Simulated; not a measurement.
The structure in question:

```yaml
crystal:
  lattice:
    - [7.83520, 0.00000, 0.00000]
    - [0.00000, 7.83520, 0.00000]
    - [0.00000, 0.00000, 21.54032]
  atoms:
    - { symbol: In, position: [0.25000, 0.25000, 0.37108] }
    - { symbol: In, position: [0.25000, 0.75000, 0.37108] }
    - { symbol: In, position: [0.75000, 0.25000, 0.37108] }
    - { symbol: In, position: [0.75000, 0.75000, 0.37108] }
    - { symbol: P, position: [0.50000, 0.50000, 0.37108] }
    - { symbol: P, position: [0.50000, 0.00000, 0.37108] }
    - { symbol: P, position: [0.00000, 0.50000, 0.37108] }
    - { symbol: P, position: [0.00000, 0.00000, 0.37108] }
    - { symbol: In, position: [0.50000, 0.50000, 0.49974] }
    - { symbol: In, position: [0.50000, 0.00000, 0.49974] }
    - { symbol: In, position: [0.00000, 0.50000, 0.49974] }
    - { symbol: In, position: [0.00000, 0.00000, 0.49974] }
    - { symbol: P, position: [0.75000, 0.75000, 0.49799] }
    - { symbol: P, position: [0.75000, 0.25000, 0.49799] }
    - { symbol: P, position: [0.25000, 0.75000, 0.49799] }
    - { symbol: P, position: [0.25000, 0.25000, 0.49799] }
    - { symbol: In, position: [0.75000, 0.75000, 0.62377] }
    - { symbol: In, position: [0.75000, 0.25000, 0.62377] }
    - { symbol: In, position: [0.25000, 0.75000, 0.62377] }
    - { symbol: In, position: [0.25000, 0.25000, 0.62377] }
    - { symbol: P, position: [0.00000, 0.00000, 0.62892] }
    - { symbol: P, position: [0.00000, 0.50000, 0.62892] }
    - { symbol: P, position: [0.50000, 0.00000, 0.62892] }
    - { symbol: P, position: [0.50000, 0.50000, 0.62892] }
```

### Work out the structure from the coordinates.

The formula is InP. With Z = 12, the cell contains 12 In, 12 P. In takes three kinds of site: four a cell with five P in a square pyramidal arrangement at 2.73 to 2.77 Å; four a cell with six P in an octahedral arrangement at 2.77 to 2.78 Å; four a cell with five P in a square pyramidal arrangement at 2.71 to 2.77 Å. P takes three kinds of site: four a cell with five In in a square pyramidal arrangement at 2.77 Å; four a cell with six In in an octahedral arrangement at 2.71 to 2.77 Å; four a cell with five In in a square pyramidal arrangement at 2.77 to 2.78 Å. The contacts within bonding distance build InP layers parallel to (001).

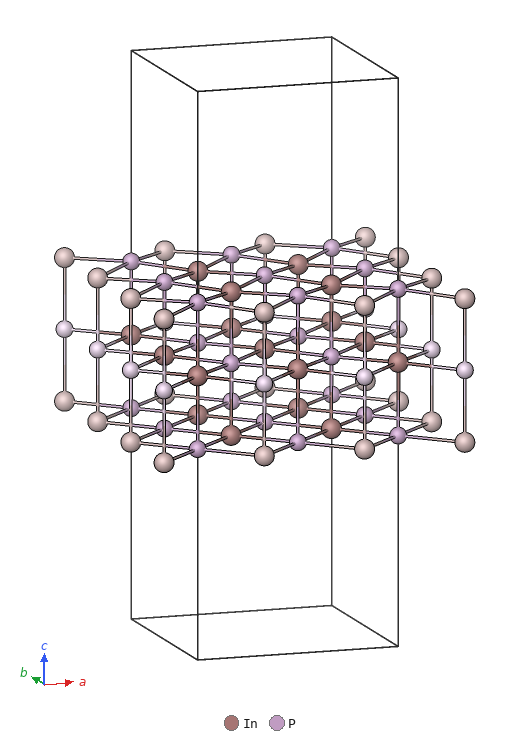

Structure drawing (ball-and-stick), viewed slightly off an axis. The parallelepiped is the simulation cell. Neighbours across the faces are drawn wherever a bond reaches them, in fainter colours. Colours: indium brown, phosphorus pink.

Its origin is a structure based on an entry of the Crystallography Open Database, from which, or from its relaxed cell, a slab was cut. The atoms were relaxed in a fixed cell with DFT PBE, scalar-relativistic, plane waves, PAW, but for eight held in place.

A run of the PBE relaxation behind this (24 atoms in its input) took 24 s (wall time) on 4 threads of AMD EPYC 9R45 (Zen 5), with a peak memory of 2.4 GiB. The command was `dft run input.yaml --threads 4 --pin off --max-ram 10240MiB --backend cpu --events-out ev --progress --plain --runs-dir out`. The host was shared, so the time is rough. The program was a development build.
